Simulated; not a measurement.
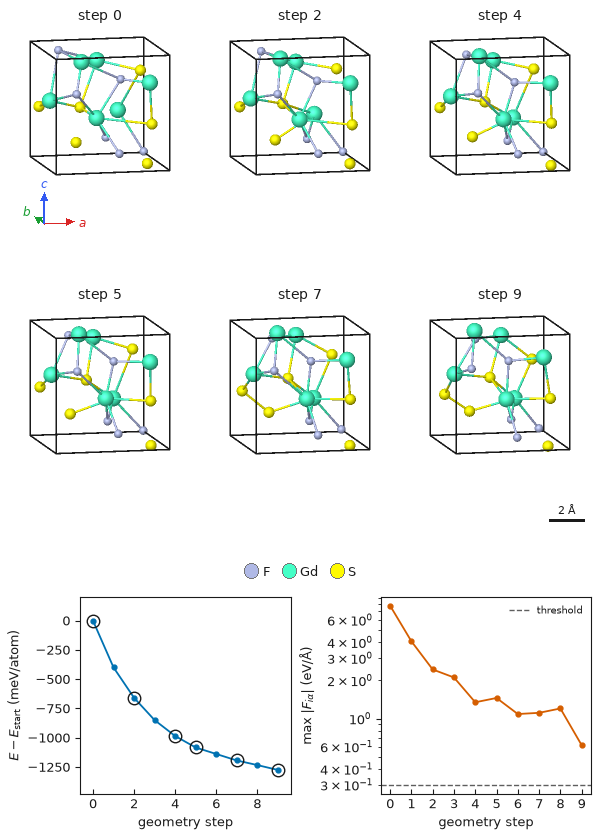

Frames of a relaxation of an amorphous cell of composition GdSF (coarse preliminary run), marked on the history of the run. The picture is a ball-and-stick view of the cell of the calculation, seen slightly off an axis.

Theory: DFT PBEsol, scalar-relativistic, plane waves, PAW. (plane-wave cutoff 420 eV; k-point mesh 1 × 1 × 1; occupations gaussian; smearing width 0.1 eV; collinear spin; atoms relaxed in a fixed cell; force threshold 0.3 eV/Å; at most 10 steps)

What happens along the run?

The relaxation stopped without meeting its thresholds, so the last structure isn't shown to be converged. It used up its limit of 10 steps. The atom that moves furthest is an F atom (1.24 Å along [2 −2 −1]). By element the largest moves are F 1.24 Å, S 1.07 Å, Gd 0.91 Å. The lattice vectors keep their values. Near-neighbour distances that change, for instance: S–S 4.182 → 2.910 Å, S–S 3.288 → 2.021 Å, F–Gd 3.219 → 4.427 Å, Gd–S 4.099 → 2.965 Å. New near contacts form, among them: F–Gd (3.37 → 2.45 Å), Gd–S (3.37 → 2.66 Å), Gd–S (3.49 → 2.76 Å), Gd–S (3.62 → 2.71 Å). Bond angles that change, for instance: Gd–F–Gd 85.8° → 128.8°, Gd–S–Gd 72.7° → 110.2°, F–Gd–S 84.8° → 119.9°. After 9 geometry steps the energy has fallen by 1275 meV per atom. Largest force component: 7.8 eV/Å at the start, 0.62 eV/Å at the end. From step 0 to 2: a Gd atom moves most (0.39 Å), energy −659 meV per atom. From step 2 to 4: a Gd atom moves most (0.38 Å), energy −326 meV per atom. From step 4 to 5: an F atom moves most (0.20 Å), energy −98.4 meV per atom. From step 5 to 7: an S atom moves most (0.38 Å), energy −111 meV per atom. From step 7 to 9: an S atom moves most (0.39 Å), energy −81.0 meV per atom.

| step | E − E(0), meV/atom | largest force component, eV/Å |
| --- | --- | --- |
| 0 | 0.00 | 7.7666 |
| 1 | -399.36 | 4.0685 |
| 2 | -658.85 | 2.4401 |
| 3 | -849.30 | 2.1097 |
| 4 | -984.86 | 1.3445 |
| 5 | -1083.26 | 1.4539 |
| 6 | -1138.55 | 1.0860 |
| 7 | -1193.94 | 1.1102 |
| 8 | -1233.24 | 1.2015 |
| 9 | -1274.96 | 0.6169 |

Limits of the set-up: the periodic images lie only 6.8 Å apart, so the values are limited by the cell's size.

Cost: the PBEsol relaxation behind this (18 atoms in its input) lasted 24 s of wall time on 8 threads of Arm Neoverse V1, with a peak memory of 0.63 GiB. Launch command: `dft run input.yaml --threads 8 --pin off --max-ram 14336MiB --backend cpu --events-out ev --progress --plain --runs-dir out`. The host was shared, and the program was a development build.
